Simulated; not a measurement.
Ge$_{32}$O: geometry relaxation (part 1 of 3)

System: Ge$_{32}$O (defect cell, 33 atoms in the cell).
Method: DFT PBE, scalar-relativistic, plane waves, PAW, no spin polarisation.

The structure derives from an entry of the Crystallography Open Database.

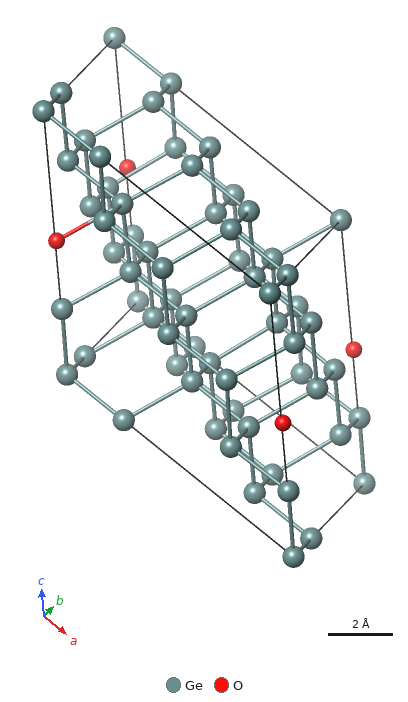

Fig. 1: The input geometry (ball-and-stick view of the cell of the calculation, seen slightly off an axis).

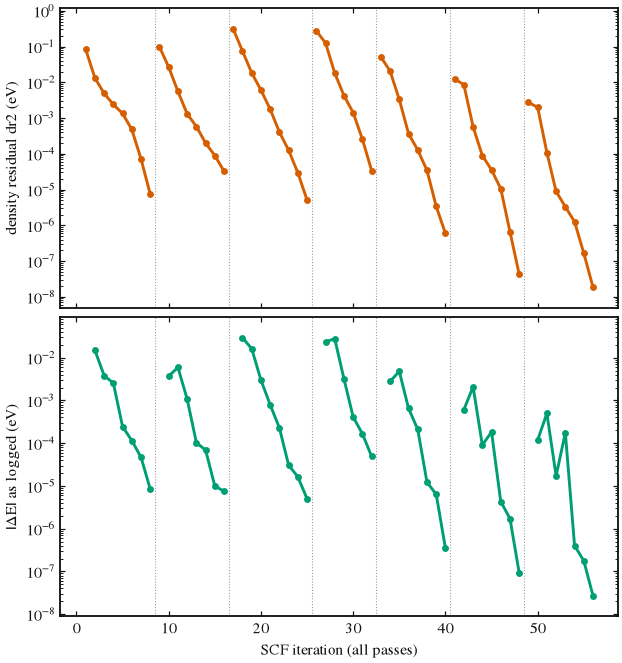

Fig. 2: Convergence of the self-consistent field: density residual dr2 and size of the energy change against the SCF iteration. The dotted lines part the SCF passes of the relaxation: geometry steps, rejected trials and re-solves on a re-selected basis. The 7 passes take 7 to 9 iterations each, 56 in all.

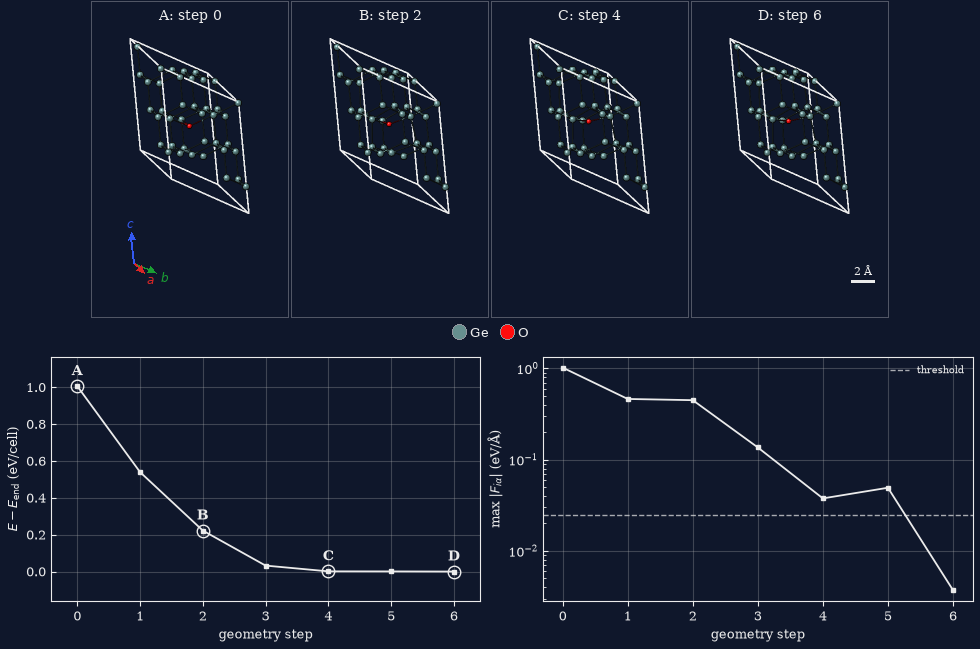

Fig. 3: Frames of the relaxation (ball-and-stick view of the cell of the calculation (origin shifted), seen slightly off an axis) above the curves, on which the letters mark them (the first geometry is step 0 here and step 1 in the log).

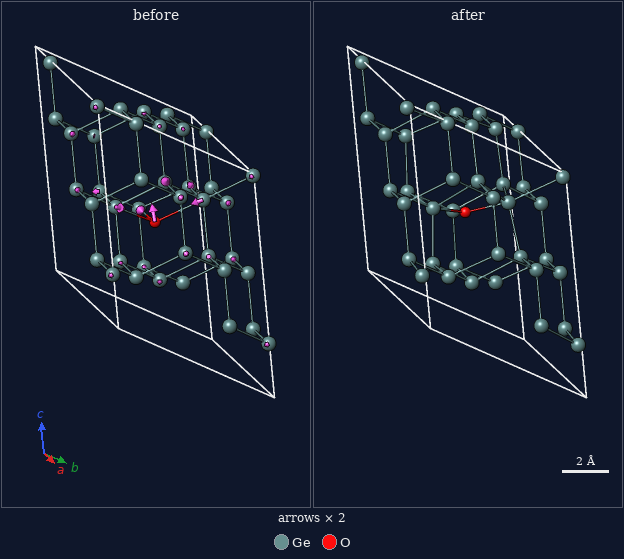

Fig. 4: Before (left) and after (right) the relaxation, at one scale (ball-and-stick view of the cell of the calculation (origin shifted), seen slightly off an axis). The pink arrows give the displacements, magnified 2 times. After 6 geometry steps the energy has fallen by 1.006 eV per cell of the calculation. The largest force component goes from 1 to 0.0037 eV/Å. The atom that moves furthest is O33 (0.45 Å). By element the largest moves are O 0.45 Å, Ge 0.32 Å. The cell doesn't change. Among the contacts that change: Ge18–O33 2.442 → 2.021 Å, Ge30–O33 2.432 → 2.021 Å, Ge28–O33 2.398 → 2.021 Å, Ge9–Ge28 2.527 → 2.723 Å. Among the angles that change: Ge28–Ge11–Ge30 110.0° → 87.6°, Ge18–Ge1–Ge28 108.9° → 87.6°, Ge18–Ge10–Ge30 106.5° → 87.6°. (Atoms are counted from 1 in the order of the input.)

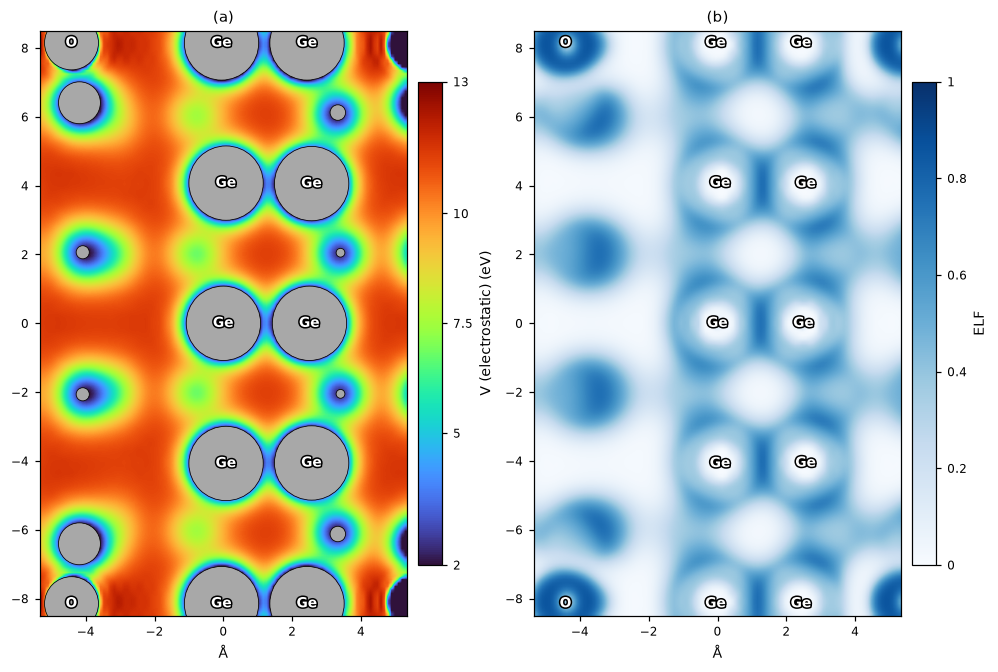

Fig. 5: (a) electrostatic potential energy of an electron; (b) electron localisation function on the (110) plane of the calculation cell. Grey discs, where drawn, cover atomic cores. The section cuts through Ge and O sites. Ge–Ge (2.48 Å): the ELF peaks at about 0.75 between the atoms (a covalent bond). Outside the cores the potential energy rises away from the atoms and is highest about 1.2 Å from the nearest atoms; outside the discs it spans about 10 eV, and its zero is arbitrary. The plotted fields are those of the smooth pseudo-waves, so they aren't physical inside the PAW spheres.

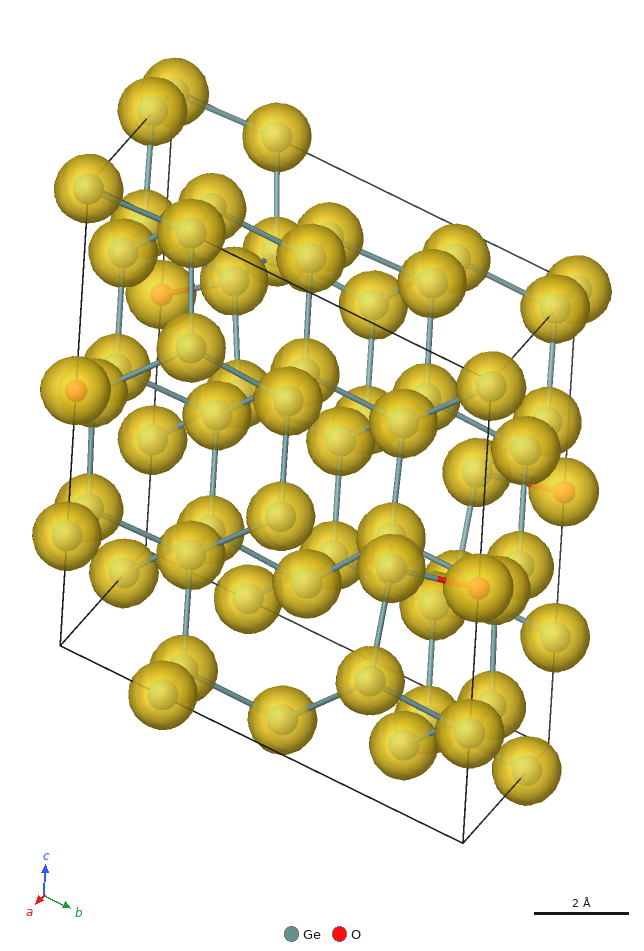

Fig. 6: Isosurface of the valence electron density at 1 e/Å³ (yellow), seen slightly off an axis. Sticks mark near contacts. The outline is the calculation cell. At this value the density breaks into separate islands; it holds about 70 % of the electrons treated as valence (semicore included). It is pinched off along the Ge–O (2.02 Å), Ge–Ge (2.45 Å) and Ge–Ge (2.50 Å) contacts. On the grid the lowest density along these lines, outside the cores, is 0.59 e/Å³ (Ge–O, 2.02 Å), 0.48 e/Å³ (Ge–Ge, 2.45 Å) and 0.47 e/Å³ (Ge–Ge, 2.50 Å).

These pictures come from the run below.

**Input**
```yaml
crystal:
  lattice:
    - [5.7610728662, -5.7610728662, -5.7610728662]
    - [-5.7610728662, 5.7610728662, -5.7610728662]
    - [5.7610728662, 5.7610728662, 5.7610728662]
  atoms:
    - { symbol: Ge, position: [0.0018784429, 0.2535212916, 0.7430704549] }
    - { symbol: Ge, position: [0.0, 0.0, 0.0] }
    - { symbol: Ge, position: [0.75, 0.5, 0.75] }
    - { symbol: Ge, position: [-0.0005906593, 0.7487204207, 0.2543261591] }
    - { symbol: Ge, position: [0.75, 0.25, 0.0] }
    - { symbol: Ge, position: [0.0, 0.5, 0.5] }
    - { symbol: Ge, position: [0.7479545594, 0.0009924022, 0.2428048494] }
    - { symbol: Ge, position: [0.5, 0.75, 0.75] }
    - { symbol: Ge, position: [0.5, 0.5, 0.0] }
    - { symbol: Ge, position: [0.7435301805, 0.7533195157, 0.5019270901] }
    - { symbol: Ge, position: [0.2421017278, 0.003539514, 0.7495993616] }
    - { symbol: Ge, position: [0.5, 0.25, 0.25] }
    - { symbol: Ge, position: [0.5, 0.0, 0.5] }
    - { symbol: Ge, position: [0.25, 0.75, 0.0] }
    - { symbol: Ge, position: [0.25, 0.5, 0.25] }
    - { symbol: Ge, position: [0.254999491, 0.2452751363, 0.498290286] }
    - { symbol: Ge, position: [0.75, 0.25, 0.25] }
    - { symbol: Ge, position: [0.7572192456, -0.0013677396, 0.5045371109] }
    - { symbol: Ge, position: [0.5, 0.5, 0.25] }
    - { symbol: Ge, position: [0.75, 0.75, 0.75] }
    - { symbol: Ge, position: [0.5, 0.25, 0.5] }
    - { symbol: Ge, position: [0.75, 0.5, 0.0] }
    - { symbol: Ge, position: [0.5, 0.0, 0.75] }
    - { symbol: Ge, position: [0.25, 0.75, 0.25] }
    - { symbol: Ge, position: [0.25, 0.5, 0.5] }
    - { symbol: Ge, position: [0.5, 0.75, 0.0] }
    - { symbol: Ge, position: [0.0036405422, 0.001101687, 0.2514320234] }
    - { symbol: Ge, position: [0.2437290273, 0.2486696729, 0.7478675643] }
    - { symbol: Ge, position: [0.25, 0.0, 0.0] }
    - { symbol: Ge, position: [-0.0033117951, 0.7526936264, 0.4984990982] }
    - { symbol: Ge, position: [0.0, 0.5, 0.75] }
    - { symbol: Ge, position: [0.0, 0.25, 0.0] }
    - { symbol: O, position: [0.0055470037, 0.0033019004, 0.5108814389] }
basis:
  ecutwfc: 420
  xc_grid: 2
kpoints:
  mp_grid: { grid: [3, 3, 3], shift: [0.0, 0.0, 0.0] }
hamiltonian:
  xc: pbe
scf:
  occupations: { method: gaussian, width: 0.1 }
output:
  forces: true
  stress: false
  eigenvalues: true
  write_density: true
  write_potential: true
  elf: true
  volumetric_format: npy
relax:
  adjacent_minimum: "off"
  f_tol: 0.025
  max_steps: 60
```

Run as:
```bash
dft run input.yaml --threads 8 --pin off --max-ram 22528MiB --backend cpu --events-out ev --progress --plain --runs-dir out
```

**What the program printed**
```
Engine: dft, aarch64-unknown-linux-gnu
Pseudopotentials: kind: paw
Pseudopotential: Ge, paw, valence charge 14, recommended cutoff 420 eV (normal), Ge.paw
Pseudopotential: O, paw, valence charge 6, recommended cutoff 420 eV (normal), O.paw
Functional definition: PBE
  parameter kappa = 0.804
  parameter beta = 0.06672455060314922
  exchange = pbe_x(kappa = kappa, mu = beta*pi^2/3)
  correlation = pbe_c(beta = beta)
Crystal: 33 atoms, lattice volume = 764.839 Å³
Basis set: ecut = 420 eV, 14915 PW (Γ), exchange–correlation on 144×144×144 points (8 copies of the dense FFT grid, shifted against one another)
Bands: 273, of which v1, the nominal top of the filled ones, is band 227 counted from 1 (226 counted from 0)
Symmetry: 1 space group operations
Space group: P1 (ITA 1), of the structure as read, at distance tolerance 9.1e-5 Å
k-points: 14 of 27 (time reversal used)
Non-local potential: Ge, projectors of the file, l = 0: 2, l = 1: 2, l = 2: 3, l = 3: 1
Non-local potential: O, projectors of the file, l = 0: 2, l = 1: 2, l = 2: 1
PAW form: soft (Blöchl's): semilocal exchange-correlation on the pseudo side does not see the compensation charge
PAW one-centre angular grid: Ge, 590 points (default); XC on 64 Gauss nodes
PAW one-centre angular grid: O, 110 points (default); XC on 64 Gauss nodes
Initial density: superposition of atomic densities (neutral atoms: chi_scale 0, normalization atom), corrected by the library's trained network
Initial wavefunctions: pseudopotential atomic-orbital guess
Functional: x = pbe(κ = 0.804, μ = 0.2195149727645171), c = pbe(β = 0.06672455060314922)
SCF iter   1: F=—  HF=-138003.053183 eV  |F-HF|=—  |Δ(HF+E_count)|=         —  Δρ=2.71e-3  dr2=8.31e-2  ethr=1.77e-3  ⟨swp⟩=5.8  Hψ=13420  notcnv=0  defer=38
preconditioner: auto → LDOS  [metal: Δε(μ)=0.050 eV  Ē_g=22.099 eV  σ=0.100 eV  W_gap=0.28  n_scr=200 (ndim 8)  ℏωp=28.6 eV  f_vac=0.090  D(μ)=12.08/eV (n_scr^D=54)  β→1.0]
SCF iter   2: F=—  HF=-138003.038328 eV  |F-HF|=—  |Δ(HF+E_count)|=   1.49e-2  Δρ=1.43e-3  dr2=1.32e-2  ethr=1.83e-5  ⟨swp⟩=2.0  Hψ=7579  notcnv=0  defer=81
SCF iter   3: F=—  HF=-138003.034497 eV  |F-HF|=—  |Δ(HF+E_count)|=   3.83e-3  Δρ=7.90e-4  dr2=4.89e-3  ethr=2.90e-6  ⟨swp⟩=2.0  Hψ=6459  notcnv=0  defer=81
SCF iter   4: F=—  HF=-138003.031957 eV  |F-HF|=—  |Δ(HF+E_count)|=   2.54e-3  Δρ=4.70e-4  dr2=2.39e-3  ethr=1.08e-6  ⟨swp⟩=2.0  Hψ=6435  notcnv=0  defer=81
SCF iter   5: F=—  HF=-138003.031713 eV  |F-HF|=—  |Δ(HF+E_count)|=   2.44e-4  Δρ=3.01e-4  dr2=1.34e-3  ethr=5.26e-7  ⟨swp⟩=2.0  Hψ=4217  notcnv=0  defer=81
SCF iter   6: F=—  HF=-138003.031598 eV  |F-HF|=—  |Δ(HF+E_count)|=   1.15e-4  Δρ=1.94e-4  dr2=4.78e-4  ethr=2.95e-7  ⟨swp⟩=2.1  Hψ=3920  notcnv=0  defer=81
SCF iter   7: F=—  HF=-138003.031551 eV  |F-HF|=—  |Δ(HF+E_count)|=   4.67e-5  Δρ=7.21e-5  dr2=7.18e-5  ethr=1.05e-7  ⟨swp⟩=2.0  Hψ=4218  notcnv=0  defer=81
SCF iter   8: F=-138003.031537 eV  HF=-138003.031543 eV  |F-HF|=5.88e-6  |Δ(HF+E_count)|=   8.43e-6  Δρ=2.54e-5  dr2=7.38e-6  ethr=3.44e-9  ⟨swp⟩=12.4  Hψ=30769  notcnv=0
SCF 1 converged in 8 iterations: F = -138003.031537 eV  dr2 = 7.38e-6
  greatest PAW one-centre occupation: 0.998 electrons in one spin orbital (limit 2), on the Ge atom at site 27 (counted from 0), in its partial waves of l = 2
relax step   1: F+E_penalty+E_count = -138003.03153681 eV  Δ(F+E_penalty+E_count) = +0.000e0 eV  max|allowed force component| = 1.020e0 eV/Å  Δτ_max = 0.0000 Å  (8 SCF iters, dr2 threshold 1.56e-5 eV, accepted)
Initial density: handed on by an earlier stage of this run
Initial wavefunctions: those handed on with the density
iter 1 solved again at ethr=2.21e-5 eV; its pass at ethr=3.10e-3 eV (dr2=1.00e-1 eV) is discarded
SCF iter   1: F=—  HF=-138003.508721 eV  |F-HF|=—  |Δ(HF+E_count)|=         —  Δρ=4.65e-3  dr2=9.77e-2  ethr=2.21e-5  ⟨swp⟩=2.0  Hψ=11638  notcnv=0  defer=548
preconditioner: auto → LDOS  [metal: Δε(μ)=0.033 eV  Ē_g=22.132 eV  σ=0.100 eV  W_gap=0.19  n_scr=200 (ndim 8)  ℏωp=28.6 eV  f_vac=0.079  D(μ)=12.02/eV (n_scr^D=54)  β→1.0]
SCF iter   2: F=—  HF=-138003.505026 eV  |F-HF|=—  |Δ(HF+E_count)|=   3.69e-3  Δρ=1.39e-3  dr2=2.65e-2  ethr=2.15e-5  ⟨swp⟩=2.1  Hψ=6233  notcnv=0  defer=548
SCF iter   3: F=—  HF=-138003.499093 eV  |F-HF|=—  |Δ(HF+E_count)|=   5.93e-3  Δρ=5.69e-4  dr2=5.53e-3  ethr=5.84e-6  ⟨swp⟩=2.0  Hψ=6462  notcnv=0  defer=548
SCF iter   4: F=—  HF=-138003.498009 eV  |F-HF|=—  |Δ(HF+E_count)|=   1.08e-3  Δρ=2.99e-4  dr2=1.31e-3  ethr=1.22e-6  ⟨swp⟩=2.3  Hψ=5138  notcnv=0  defer=548
SCF iter   5: F=—  HF=-138003.497906 eV  |F-HF|=—  |Δ(HF+E_count)|=   1.03e-4  Δρ=2.03e-4  dr2=5.79e-4  ethr=2.88e-7  ⟨swp⟩=2.0  Hψ=4135  notcnv=0  defer=548
SCF iter   6: F=—  HF=-138003.497837 eV  |F-HF|=—  |Δ(HF+E_count)|=   6.87e-5  Δρ=1.26e-4  dr2=2.00e-4  ethr=1.27e-7  ⟨swp⟩=2.1  Hψ=4192  notcnv=0  defer=548
SCF iter   7: F=—  HF=-138003.497827 eV  |F-HF|=—  |Δ(HF+E_count)|=   9.95e-6  Δρ=8.33e-5  dr2=8.93e-5  ethr=4.41e-8  ⟨swp⟩=2.3  Hψ=4454  notcnv=0  defer=548
SCF iter   8: F=-138003.497789 eV  HF=-138003.497819 eV  |F-HF|=3.04e-5  |Δ(HF+E_count)|=   7.49e-6  Δρ=4.70e-5  dr2=3.26e-5  ethr=1.43e-8  ⟨swp⟩=14.5  Hψ=37056  notcnv=0
SCF 2 converged in 8 iterations: F = -138003.497789 eV  dr2 = 3.26e-5
[... from here on the iterations of each SCF are left out, up to the last one ...]
relax step   2: F+E_penalty+E_count = -138003.49778899 eV  Δ(F+E_penalty+E_count) = -4.663e-1 eV  max|allowed force component| = 4.626e-1 eV/Å  Δτ_max = 0.1163 Å  (8 SCF iters, dr2 threshold 6.50e-5 eV, accepted)
preconditioner: auto → LDOS  [metal: Δε(μ)=0.039 eV  Ē_g=22.149 eV  σ=0.100 eV  W_gap=0.21  n_scr=200 (ndim 8)  ℏωp=28.6 eV  f_vac=0.080  D(μ)=10.24/eV (n_scr^D=54)  β→1.0]
SCF 3 converged in 9 iterations: F = -138003.815038 eV  dr2 = 5.09e-6
relax step   3: F+E_penalty+E_count = -138003.81503786 eV  Δ(F+E_penalty+E_count) = -3.172e-1 eV  max|allowed force component| = 4.486e-1 eV/Å  Δτ_max = 0.1906 Å  (9 SCF iters, dr2 threshold 1.34e-5 eV, accepted)
preconditioner: auto → LDOS  [metal: Δε(μ)=0.053 eV  Ē_g=22.155 eV  σ=0.100 eV  W_gap=0.29  n_scr=200 (ndim 8)  ℏωp=28.6 eV  f_vac=0.078  D(μ)=7.91/eV (n_scr^D=42)  β→1.0]
SCF 4 converged in 7 iterations: F = -138004.005152 eV  dr2 = 3.40e-5
relax step   4: F+E_penalty+E_count = -138004.00515157 eV  Δ(F+E_penalty+E_count) = -1.901e-1 eV  max|allowed force component| = 1.362e-1 eV/Å  Δτ_max = 0.2000 Å  (7 SCF iters, dr2 threshold 4.14e-5 eV, accepted)
preconditioner: auto → LDOS  [metal: Δε(μ)=0.064 eV  Ē_g=22.164 eV  σ=0.100 eV  W_gap=0.34  n_scr=200 (ndim 8)  ℏωp=28.6 eV  f_vac=0.078  D(μ)=7.59/eV (n_scr^D=42)  β→1.0]
SCF 5 converged in 8 iterations: F = -138004.036391 eV  dr2 = 5.92e-7
relax step   5: F+E_penalty+E_count = -138004.03639137 eV  Δ(F+E_penalty+E_count) = -3.124e-2 eV  max|allowed force component| = 3.767e-2 eV/Å  Δτ_max = 0.0881 Å  (8 SCF iters, dr2 threshold 1.71e-6 eV, accepted)
preconditioner: auto → LDOS  [metal: Δε(μ)=0.062 eV  Ē_g=22.153 eV  σ=0.100 eV  W_gap=0.33  n_scr=200 (ndim 8)  ℏωp=28.6 eV  f_vac=0.078  D(μ)=7.49/eV (n_scr^D=18)  β→1.0]
SCF 6 converged in 8 iterations: F = -138004.036748 eV  dr2 = 4.26e-8
relax step   6: F+E_penalty+E_count = -138004.03674782 eV  Δ(F+E_penalty+E_count) = -3.564e-4 eV  max|allowed force component| = 4.928e-2 eV/Å  Δτ_max = 0.0461 Å  (8 SCF iters, accepted)
```

Time and hardware: the PBE relaxation behind this (33 atoms in its input) needed 12 min (wall time) on 8 threads of Arm Neoverse V1, with a peak memory of 7.8 GiB. The host was shared, so the time is rough. The program was a development build.
